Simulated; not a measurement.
The calculation's input:

```
crystal:
  lattice:
    - [4.4184008618, 0.0, 0.0]
    - [0.0, 4.4184008618, 0.0]
    - [0.0, 0.0, 3.6831789584]
  atoms:
    - { symbol: Al, position: [0.5, 0.5, 0.0] }
    - { symbol: Al, position: [0.5, 0.0, 0.5] }
    - { symbol: Al, position: [0.0, 0.5, 0.5] }
    - { symbol: Ga, position: [0.0, 0.0, 0.0] }
    - { symbol: "N", position: [0.7447140287, 0.7447140287, 0.2552859713] }
    - { symbol: "N", position: [0.7447140287, 0.2552859713, 0.7447140287] }
    - { symbol: "N", position: [0.2552859713, 0.7447140287, 0.7447140287] }
    - { symbol: "N", position: [0.2552859713, 0.2552859713, 0.2552859713] }
basis:
  ecutwfc: 520.0
kpoints:
  mp_grid: { grid: [6, 6, 6] }
hamiltonian:
  xc: pbesol
scf:
  occupations: { method: gaussian, width: 0.05 }
output:
  forces: true
  stress: true
  eigenvalues: true
  write_density: true
  write_potential: true
  elf: true
  volumetric_format: npy
```

Command:

```sh
dft run input.yaml --threads 2 --pin off --max-ram 4096MiB --backend cpu --events-out ev --progress --plain --runs-dir out
```

Below, planes, directions and counts refer to the conventional cell (a = 4.42 Å, b = 4.42 Å, c = 3.68 Å, α = 90.00°, β = 90.00°, γ = 90.00°).

Space group P-42m; a cell that goes back to a database of computed crystals (as listed there, or changed since), not necessarily the ambient phase; computed pressure about 44 GPa in this cell.

Theory: DFT PBEsol, scalar-relativistic, plane waves, PAW.

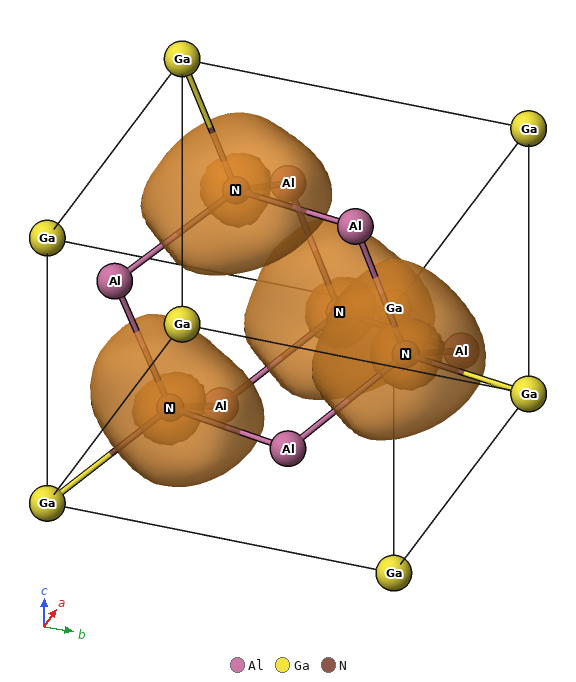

Al$_{3}$GaN$_{4}$. Isosurface of the electron localisation function at 0.65 (orange), seen at an oblique angle. Only the valence region is drawn (cores and ρ < 0.01 e/Å³ removed). Sticks mark near contacts.

Core electrons are frozen (PAW), and the valence fields are smoothed inside the atomic spheres.

Q: Describe the localisation domains.

A: At this value the surface marks out four regions on N in which the atom's valence shell and bonds are merged, counted in one cell of 8 atoms. Regions shared between cells count once. Along the contacts the grid gives the following. Al–N (1.80 Å): the ELF peaks at about 0.90 between the atoms: a polar covalent bond. Ga–N (1.85 Å): the ELF peaks at about 0.80 in the valence shell of N, 0.6 Å from its nucleus, and is about 0.45 at the midpoint.

Q: Does the calculation make it a metal, or give it a gap?

A: It is gapped, with a Kohn–Sham gap of 2.6 eV on the k-point mesh, an upper bound to the gap of this method.

The PBEsol single point behind this (8 atoms in its input) took 15 s on 2 threads of Arm Neoverse N1, with a peak memory of 0.38 GiB. The host was shared, so the time is rough. The program was a development build.
